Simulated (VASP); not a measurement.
# Two runs on TiCo

System: TiCo (Pm-3m, 2 atoms in the cell).
Method of run A: Kohn-Sham DFT of a periodic cell, PBEsol, VASP PAW PBE potentials, recommended, spin-polarised (VASP 6.6.1).

The structure derives from a Materials Project entry. 

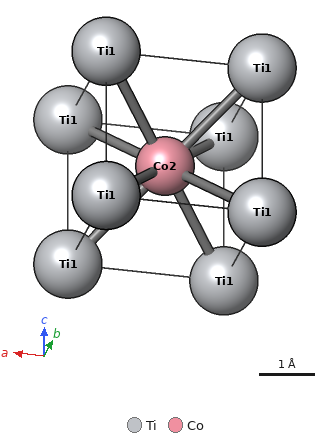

Figure 1. The structure (ball-and-stick view of the cell of the calculation, seen at an oblique angle; atoms are numbered from 1 in the order of the input).

## INCAR, run A
```
PREC     = Accurate       # precision mode
ENCUT    = 700            # plane-wave cutoff, eV
EDIFF    = 1E-6           # SCF threshold, eV
ISMEAR   = 0              # smearing method
SIGMA    = 0.1            # smearing width, eV
LREAL    = F              # projectors in reciprocal space
LASPH    = T              # aspherical terms in the spheres
NELM     = 150            # most SCF steps
ALGO     = Normal         # electronic algorithm
ISIF     = 2              # what is computed and relaxed
LWAVE    = F              # write WAVECAR
LCHARG   = F              # write CHGCAR
ISPIN    = 2              # spin polarisation
MAGMOM   = 0 2            # initial moments
LORBIT   = 11             # projections on sites
LMAXMIX  = 4              # l up to which the mixer works
GGA      = PS             # functional
NBANDS   = 22             # bands
```

## KPOINTS, run A
```
Automatic mesh
0
Gamma
  14 14 14
```

## POSCAR, run A
```
TiCo
1.0
    2.9351000000      0.0000000000      0.0000000000
    0.0000000000      2.9351000000      0.0000000000
    0.0000000000      0.0000000000      2.9351000000
Ti Co
1 1
Direct
    0.0000000000      0.0000000000      0.0000000000
    0.5000000000      0.5000000000      0.5000000000
```

Launched with:
```bash
cat potpaw_PBE.64/Ti_sv/POTCAR potpaw_PBE.64/Co/POTCAR > POTCAR
mpirun -np 1 vasp_std > vasp.out
```

Hardware: 1 thread of Intel Xeon (Granite Rapids), 64 GiB of memory available, shared host.

## OSZICAR and lines of OUTCAR (run A)
```
N       E                     dE             d eps       ncg     rms          rms(c)
DAV:   1     0.184799840210E+03    0.18480E+03   -0.11552E+04 10752   0.149E+03
DAV:   2    -0.682176732497E+01   -0.19162E+03   -0.18186E+03 10716   0.345E+02
DAV:   3    -0.189362135856E+02   -0.12114E+02   -0.11864E+02 13250   0.886E+01
DAV:   4    -0.192785865286E+02   -0.34237E+00   -0.34139E+00 12166   0.133E+01
DAV:   5    -0.192891137285E+02   -0.10527E-01   -0.10527E-01 12736   0.220E+00    0.159E+01
DAV:   6    -0.189159558537E+02    0.37316E+00   -0.14549E+01 12090   0.493E+01    0.139E+01
DAV:   7    -0.178684815237E+02    0.10475E+01   -0.15926E+01 12954   0.382E+01    0.126E+01
DAV:   8    -0.169165806005E+02    0.95190E+00   -0.44212E+00 13086   0.177E+01    0.209E+00
DAV:   9    -0.169117294814E+02    0.48511E-02   -0.20708E-01 15798   0.398E+00    0.192E+00
DAV:  10    -0.169075796659E+02    0.41498E-02   -0.41632E-02 12628   0.204E+00    0.844E-01
DAV:  11    -0.169070584449E+02    0.52122E-03   -0.74660E-03 13944   0.797E-01    0.274E-01
DAV:  12    -0.169074254682E+02   -0.36702E-03   -0.16077E-03 14438   0.319E-01    0.135E-01
DAV:  13    -0.169073619430E+02    0.63525E-04   -0.30570E-04 14344   0.131E-01    0.640E-02
DAV:  14    -0.169073457561E+02    0.16187E-04   -0.47061E-05 14404   0.533E-02    0.317E-02
DAV:  15    -0.169073426389E+02    0.31173E-05   -0.89685E-06 13532   0.248E-02    0.161E-02
DAV:  16    -0.169073414892E+02    0.11496E-05   -0.23419E-06  6716   0.119E-02    0.477E-03
DAV:  17    -0.169073416269E+02   -0.13771E-06   -0.59505E-07  7036   0.585E-03
   1 F= -.16907342E+02 E0= -.16901559E+02  d E =-.115652E-01  mag=     0.5655
[... from OUTCAR:]
  free energy    TOTEN  =       -16.90734163 eV
  energy without entropy =      -16.89577646  energy(sigma->0) =      -16.90155904
 E-fermi :  10.4651     XC(G=0): -13.0132     alpha+bet :-18.7166
  free  energy   TOTEN  =       -16.9073416269 eV
  energy  without entropy=      -16.8957764563  energy(sigma->0) =      -16.90155904
```

The input of run B differs as follows (lines with − go, lines with + come):
```diff
-ENCUT    = 700            # plane-wave cutoff, eV
+ENCUT    = 520            # plane-wave cutoff, eV
-GGA      = PS             # functional
+METAGGA  = R2SCAN         # meta-GGA
+LMIXTAU  = T
```

What does this change do to the results?

The total energies belong to different methods, so their difference says nothing on which is more stable or more accurate. The net moment of the cell goes from 0.57 to 0.90 μB. The pressure goes from −0.06 to 10.19 GPa. The functional changes from PBEsol to R2SCAN. The number of SCF iterations is the same. The plane waves at Γ go from 1083.0 to 707.0. On the same kind of shared host run B took about 1.6 times as long.

## OSZICAR and lines of OUTCAR (run B)
```
N       E                     dE             d eps       ncg     rms          rms(c)
DAV:   1     0.157557925018E+03    0.15756E+03   -0.98411E+03 10832   0.124E+03
DAV:   2    -0.221949415270E+02   -0.17975E+03   -0.17102E+03 10818   0.316E+02
DAV:   3    -0.335173054394E+02   -0.11322E+02   -0.11097E+02 13114   0.836E+01
DAV:   4    -0.338178956597E+02   -0.30059E+00   -0.29988E+00 12072   0.126E+01
DAV:   5    -0.338273167816E+02   -0.94211E-02   -0.94206E-02 12810   0.211E+00    0.177E+01
DAV:   6    -0.304271221126E+02    0.34002E+01   -0.27879E+01 12460   0.744E+01    0.187E+01
DAV:   7    -0.271127737781E+02    0.33143E+01   -0.15024E+01 12842   0.401E+01    0.652E+00
DAV:   8    -0.269498992367E+02    0.16287E+00   -0.13152E+00 14006   0.108E+01    0.287E+00
DAV:   9    -0.269531577489E+02   -0.32585E-02   -0.16487E-01 11908   0.415E+00    0.233E+00
DAV:  10    -0.269931880120E+02   -0.40030E-01   -0.17637E-01 13214   0.530E+00    0.605E-01
DAV:  11    -0.269823002481E+02    0.10888E-01   -0.34688E-02 12894   0.193E+00    0.221E-01
DAV:  12    -0.269829795444E+02   -0.67930E-03   -0.49331E-03 11404   0.545E-01    0.209E-01
DAV:  13    -0.269837418855E+02   -0.76234E-03   -0.12615E-03 12360   0.310E-01    0.612E-02
DAV:  14    -0.269838042721E+02   -0.62387E-04   -0.46338E-04 14000   0.196E-01    0.279E-02
DAV:  15    -0.269837962387E+02    0.80334E-05   -0.88163E-05 12076   0.873E-02    0.166E-02
DAV:  16    -0.269838070134E+02   -0.10775E-04   -0.29366E-05 12028   0.412E-02    0.644E-03
DAV:  17    -0.269838072284E+02   -0.21501E-06   -0.16127E-06 10462   0.141E-02
   1 F= -.26983807E+02 E0= -.26981350E+02  d E =-.491430E-02  mag=     0.8990
[... from OUTCAR:]
  free energy    TOTEN  =       -26.98380723 eV
  energy without entropy =      -26.97889293  energy(sigma->0) =      -26.98135008
 E-fermi :  10.5780     XC(G=0): -13.9514     alpha+bet :-18.7166
  free  energy   TOTEN  =       -26.9838072284 eV
  energy  without entropy=      -26.9788929254  energy(sigma->0) =      -26.98135008
```

## The two runs side by side

| quantity | run A | run B |
| --- | --- | --- |
| outcome | converged | converged |
| free energy per atom (eV) | −8.4537 | −13.4919 |
| energy per atom, smearing taken to zero (eV) | −8.4508 | −13.4907 |
| gap on the mesh (eV) | 0.00 | 0.00 |
| net moment of the cell (μB) | 0.57 | 0.90 |
| pressure (GPa) | −0.06 | 10.19 |
| largest force (eV/Å) | 0.000 | 0.000 |
| SCF iterations | 17 | 17 |
| irreducible k-points | 120 | 120 |
| plane waves at Γ | 1083 | 707 |

For run B: The cell is under a pressure of 10.2 GPa at this level, so it is not at its volume of zero pressure.

Wall time of the runs with 2 atoms in the input: PBEsol single point, 89 s; r2SCAN single point, 2.4 min. They ran on one MPI rank of Intel Xeon 6975P-C (Granite Rapids). Each time covers all that its run computed. The machines were shared, so the times are rough.
